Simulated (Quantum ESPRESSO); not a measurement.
# Energy of SrC$_{2}$ along an even scaling of the cell

System: SrC$_{2}$ (R-3m, 3 atoms in the cell).
Method: Kohn-Sham DFT of a periodic cell, PBE, SSSP 1.3 efficiency PBE, no spin polarisation (Quantum ESPRESSO 7.5).

The 7 runs differ only in the geometry, by an even scaling of the cell at fixed fractional positions. The structure derives from a Materials Project entry.

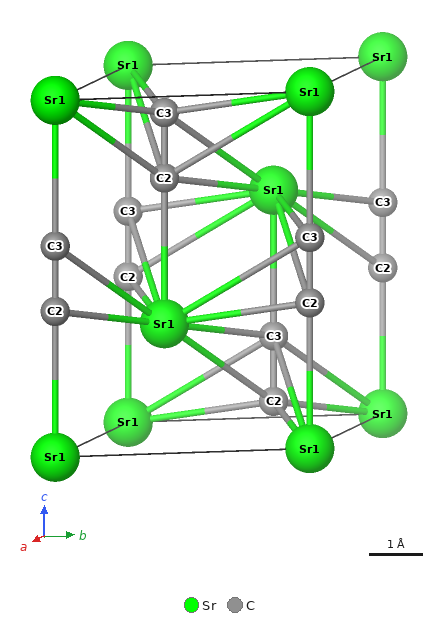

Figure 1. The structure of run 4 (ball-and-stick view of the cell 3 times as large as that of the calculation, set on its symmetry axes, seen slightly off an axis; atoms are numbered from 1 in the order of the input). An atom can appear more than once, as a periodic image.

**Input file of run 4**
```
&CONTROL
  calculation = 'scf'
  prefix = 'pwscf'
  outdir = './tmp'
  pseudo_dir = './pseudo'
  tprnfor = .true.
  tstress = .true.
  disk_io = 'low'
/
&SYSTEM
  ibrav = 0
  nat = 3
  ntyp = 2
  ecutwfc = 55
  ecutrho = 440
  nbnd = 15
  occupations = 'smearing'
  smearing = 'fd'
  degauss = 0.00367493
/
&ELECTRONS
  conv_thr = 6d-10
  electron_maxstep = 120
  mixing_beta = 0.5
/
ATOMIC_SPECIES
Sr    87.6200 Sr_pbe_v1.uspp.F.UPF
C     12.0110 C.pbe-n-kjpaw_psl.1.0.0.UPF
CELL_PARAMETERS angstrom
   2.5173255999    1.4533786128    2.3066623887
  -2.5173255999    1.4533786128    2.3066623887
   0.0000000000   -2.9067572255    2.3066623887
ATOMIC_POSITIONS crystal
Sr     0.0000000000    0.0000000000    0.0000000000
C      0.4084420000    0.4084420000    0.4084420000
C      0.5915580000    0.5915580000    0.5915580000
K_POINTS automatic
7 7 7 0 0 0
```

**File pp_density.in of run 4**
```
&INPUTPP
  prefix = 'pwscf'
  outdir = './tmp'
  filplot = 'density.dat'
  plot_num = 0
/
&PLOT
  nfile = 1
  filepp(1) = 'density.dat'
  iflag = 3
  output_format = 6
  fileout = 'density.cube'
/
```

**File pp_potential.in of run 4**
```
&INPUTPP
  prefix = 'pwscf'
  outdir = './tmp'
  filplot = 'potential.dat'
  plot_num = 11
/
&PLOT
  nfile = 1
  filepp(1) = 'potential.dat'
  iflag = 3
  output_format = 6
  fileout = 'potential.cube'
/
```

Command:
```bash
OMP_NUM_THREADS=1 pw.x -in pw.in > pw.out
OMP_NUM_THREADS=1 pp.x -in pp_density.in > pp_density.out
OMP_NUM_THREADS=1 pp.x -in pp_potential.in > pp_potential.out
```

Lattice vectors (Å) and fractional positions of run 4:
```
   2.517326    1.453379    2.306662
  -2.517326    1.453379    2.306662
   0.000000   -2.906757    2.306662
Sr  0.000000  0.000000  0.000000
C   0.408442  0.408442  0.408442
C   0.591558  0.591558  0.591558
```

Run 5 has the same physical settings and fractional positions; its lattice vectors (Å) are:
```
   2.533997    1.463004    2.321939
  -2.533997    1.463004    2.321939
   0.000000   -2.926008    2.321939
```

**Results, with one run withheld**

| run | volume per atom (Å³) | free energy per atom, from the lowest run given (meV) | pressure (GPa) | gap on the mesh (eV) |
| --- | --- | --- | --- | --- |
| 1 | 15.866 | 16.35 | 5.76 | 1.72 |
| 2 | 16.203 | 6.57 | 3.50 | 1.76 |
| 3 | 16.541 | 1.24 | 1.47 | 1.79 |
| 4 | 16.878 | 0.00 | −0.38 | 1.82 |
| 5 | 17.216 | ? | ? | ? |
| 6 | 17.554 | 8.32 | −3.58 | 1.88 |
| 7 | 17.891 | 17.21 | −4.96 | 1.91 |

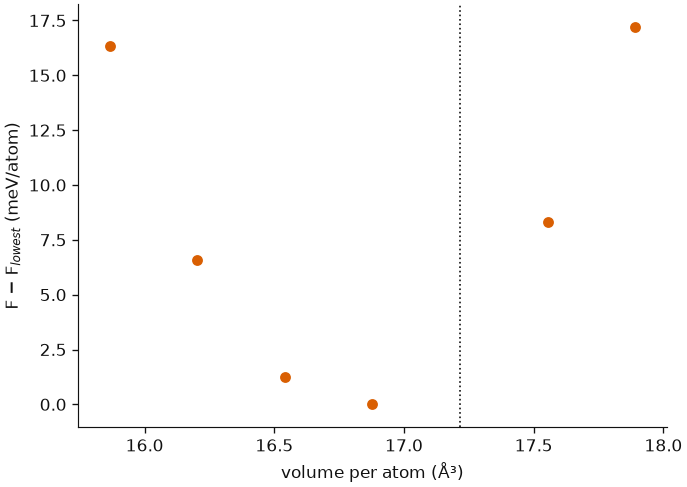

Figure 2. Free energy per atom of the runs given; the dotted line marks run 5.

Estimate the energy of run 5 from the others.

A cubic polynomial in V^(−2/3) (the Birch–Murnaghan form), fitted to the 6 runs given, misses them by under 0.01 meV per atom. With x = V^(−2/3) − 0.15247 Å⁻², it reads F = −0.050479 + 115.49 x + 4.5315e+05 x² − 4.1014e+05 x³ (meV per atom). At run 5 it gives 2.47 meV per atom, and the run itself gives 2.47. The slope of the fit gives a pressure −dF/dV of −2.00 GPa there, and the run prints −2.06 GPa. The two needn't agree exactly: the fit is approximate, and the printed stress carries an error of its own. The fit has its minimum at 16.818 Å³ per atom, where V d²F/dV² gives 89.1 GPa. Cell shape and fractional positions are held, so this is the stiffness under even scaling; the relaxed bulk modulus wasn't computed. The gap on the mesh goes, without turning, from 1.72 eV in run 1 to 1.91 eV in run 7; run 5 has 1.85 eV. These are gaps of this functional on this mesh, which can miss the band edges; they aren't the measured gap.

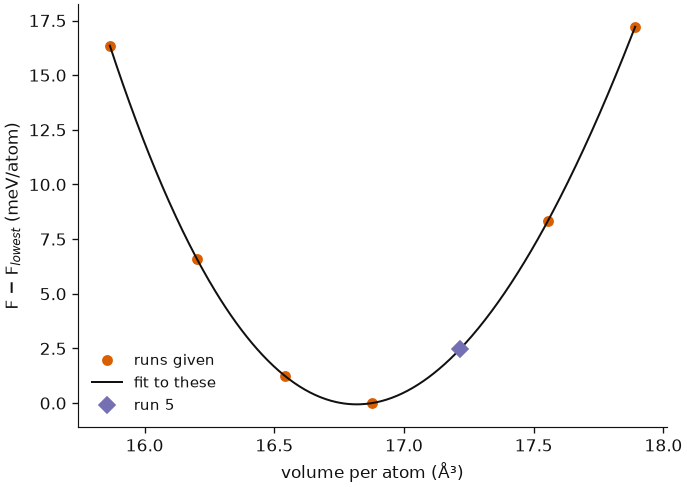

Figure 3. The fit and the withheld run.

**Some lines of the output (run 5)**
```
[...]
     unit-cell volume          =     348.5381 (a.u.)^3
     number of k points=    44  Fermi-Dirac smearing, width (Ry)=  0.0037
     total energy              =    -106.84307475 Ry
     total energy              =    -106.99374996 Ry
     total energy              =    -106.99654292 Ry
     total energy              =    -106.99680271 Ry
     total energy              =    -106.99683703 Ry
     total energy              =    -106.99683856 Ry
     total energy              =    -106.99683863 Ry
     the Fermi energy is     7.3425 ev
!    total energy              =    -106.99683864 Ry
     The total energy is F=E-TS. E is the sum of the following terms:
     Computing stress (Cartesian axis) and pressure
          total   stress  (Ry/bohr**3)                   (kbar)     P=      -20.57
```

Notes on the run: negative rho.

Cost: 7 timed runs behind this (PBE single point; inputs of 3 atoms) took 22 to 26 s of wall time each (median 23 s), on one thread of AMD EPYC 9R14 (Zen 4). The hosts were shared, so the times are rough.
